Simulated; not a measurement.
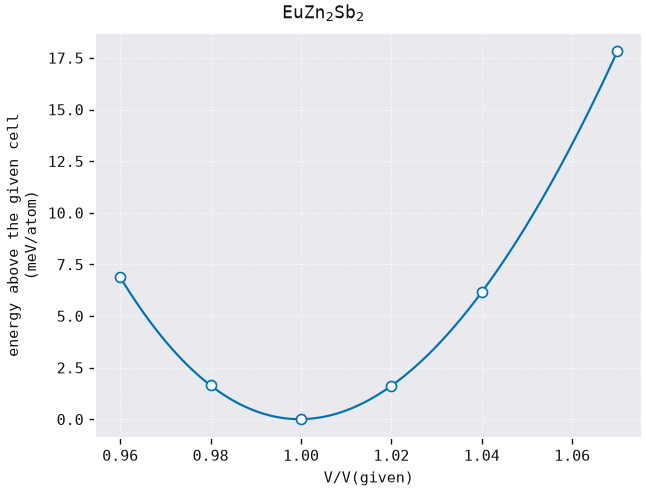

The figure shows the energy above the given cell against V/V(given) for EuZn₂Sb₂, space group P-3m1 (No. 164).

The given structure:
```
Eu Sb Zn
1.0
     4.50775    0.00000    0.00000
    -2.25388    3.90383    0.00000
     0.00000    0.00000    7.50034
Eu Sb Zn
1 2 2
Direct
  0.00000 0.00000 0.00000
  0.66667 0.33333 0.73369
  0.33333 0.66667 0.26631
  0.66667 0.33333 0.36277
  0.33333 0.66667 0.63723
```

Calculation: plane-wave density functional theory, PAW datasets, Gaussian smearing 0.05 eV: equation of state, the given cell scaled in volume with shape and atoms relaxed at each volume (as far as symmetry leaves them free); third-order Birch-Murnaghan fit. Level: r2SCAN, collinear spin. The state reached is ferromagnetic.

```csv
setting,value
PAW set,soft_2
wave cutoff,500 eV
k mesh,8×8×4
symmetry use,detected
```

V(given) is 26.40 Å³/atom.

From this curve and the settings, what does the calculation give for the pressure and largest site moment at the same points?

The pressure falls from 2.163 GPa at V/V(given) 0.96 to −2.891 GPa at 1.07, and changes sign near 1.00. The largest site moment rises from 6.869 μB at V/V(given) 0.96 to 6.918 μB at 1.07.

```csv
V/V(given),pressure (GPa),largest site moment (μB)
0.96,2.163,6.869
0.98,1.018,6.880
1.00,-0.016,6.889
1.02,-0.953,6.898
1.04,-1.793,6.906
1.07,-2.891,6.918
```

Keep in mind: not tested for a lower state.

Cost: 6 of the runs behind this (inputs of 5 atoms) took 72 to 83 s of wall time each (median 76 s), on 4 threads of Arm Neoverse V2. Launch command: `dft run input.yaml --threads 4 --pin off --max-ram 7168MiB --backend cpu --events-out ev --progress --plain --runs-dir out`. The hosts were shared, and the program was a development build.
